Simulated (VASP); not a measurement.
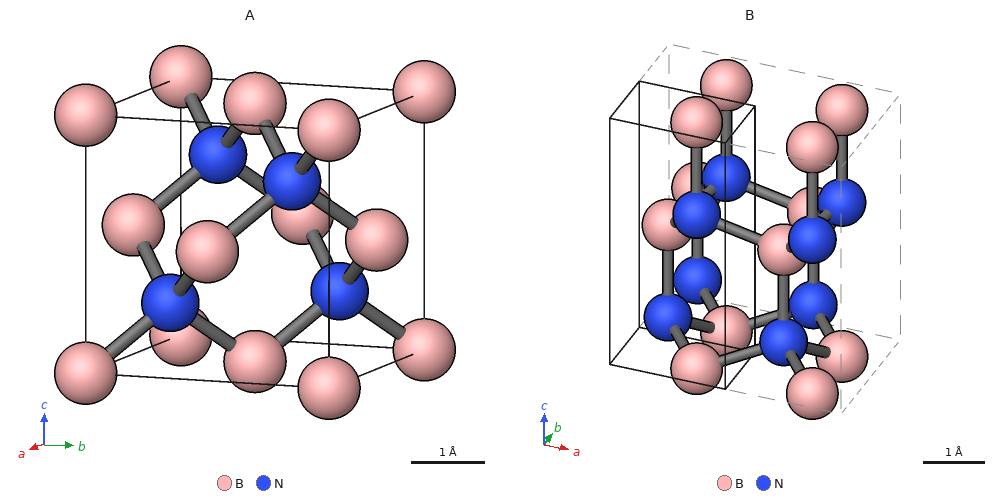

Two structures of BN, each relaxed (cell and atoms) at zero pressure; conventional cells in solid outline, small ones repeated, each panel with its own scale. Alike in all runs: VASP 6.6.1; functional PBEsol; VASP's PAW PBE potentials, release 64 (B, N); cutoff 600 eV; occupations gaussian, width 0.02 eV; no spin polarisation; no spin-orbit coupling.

> Name the structure in each panel.

A: zinc blende type, F-43m; B: wurtzite, P6₃mc.

> Which of these is lowest in energy, and how far above it do the others lie?

A, then B (+17 meV/atom), static energies at zero smearing.

> Collect the results in a table.

| panel | space group | E − E(lowest) (meV/atom) | volume (Å³/atom) | gap (eV) |
| --- | --- | --- | --- | --- |
| A | F-43m | 0 | 5.9 | 4.28 |
| B | P6₃mc | 17 | 5.9 | 4.95 |

The starts are database entries or structure types tried for this composition, and the most stable form need not be among them. Approximate functionals can misorder forms that lie within a few tens of meV/atom, as they do the rutile and anatase forms of TiO₂. Gaps are the least found among the computed k-points, which can miss the band edges.

Caveat: semilocal functionals give gaps below the measured ones.

Of two timed runs behind this (PBEsol cell relaxation; inputs of 2 to 4 atoms), the shorter took 9 s of wall time and the longer 31 s, on one MPI rank of Intel Xeon 6975P-C (Granite Rapids). Launch command: `mpirun -np 1 vasp_std > vasp.out`. The hosts were shared with other jobs, which can slow a run.
